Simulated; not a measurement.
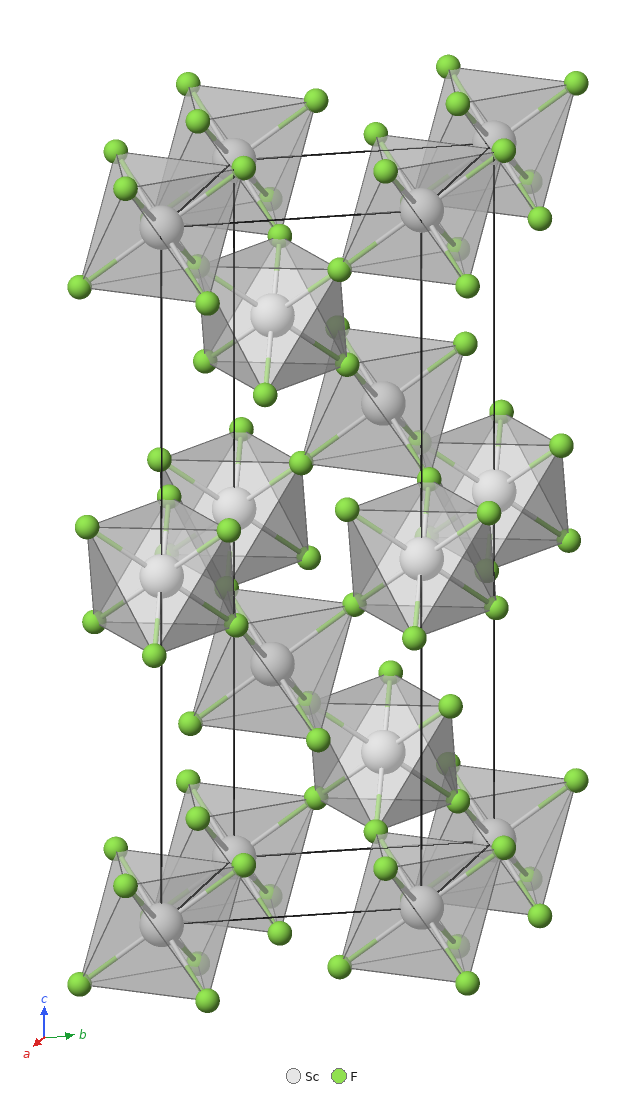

The figure gives a polyhedral picture of the atoms, viewed slightly off an axis. The outline marks the conventional unit cell. Some neighbours outside the box are added. Cell: a = 5.18 Å, b = 5.18 Å, c = 13.94 Å, α = 90.00°, β = 90.00°, γ = 120.00°.

Shown is an entry, possibly a prediction, of the Crystallography Open Database, scaled to 96.4 % of the listed volume, as it stood before any relaxation. It was the input of a calculation with the program.

> Characterise what is shown.

The structure is one of ScF3. It belongs to space group R-3c (No. 167) and has a rhombohedral (trigonal R) lattice. With Z = 6, the cell contains 6 Sc, 18 F. The polyhedra are ScF6 octahedra; they share corners. Sc bonds to six F in an octahedral arrangement at about 2.0 Å. Around each F lie two Sc in a bent arrangement at about 2.0 Å. The bonds build a three-dimensional framework.

The calculation used an electronic-structure code, DFT, PAW plane waves, HSE06, with a kinetic-energy cutoff of 420 eV, k-points about 0.49 Å⁻¹ apart, Fermi-Dirac smearing of 0.037 eV, no spin polarisation.

> Does it come out as a metal, or with a gap?

An insulator at this level, with a gap of 9.66 eV on the k-mesh.

> How are the electrons shared out in a Bader analysis?

Sc +2.31 e; F -0.77 e.

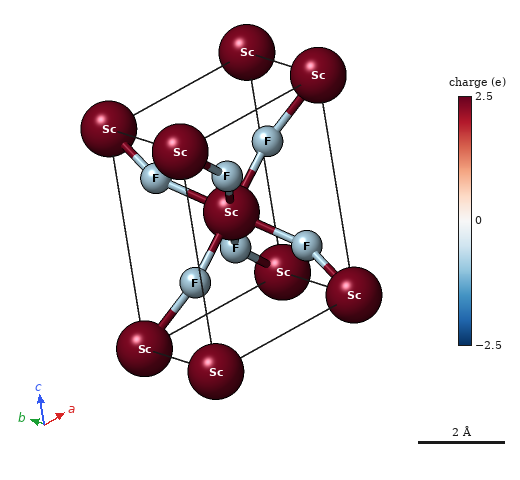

The atoms coloured by those charges. The run's cell of 8 atoms is drawn in a reduced setting, so axes and origin can differ from the first picture.

> Is this an equilibrium geometry for the method given?

No. The largest force is 0.39 eV/Å, on F. The pressure is 10.7 GPa, so the cell would expand.

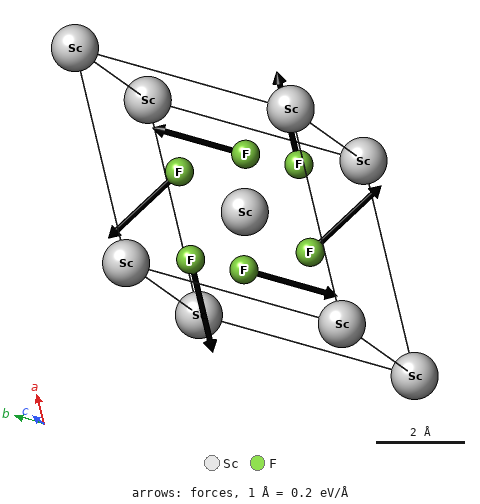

The forces as arrows. The run's cell of 8 atoms is drawn in a reduced setting, so axes and origin can differ from the first picture.

The run behind this (8 atoms in its input) took 48 s of wall time on 2 threads (processor not recorded). The program was a development build.
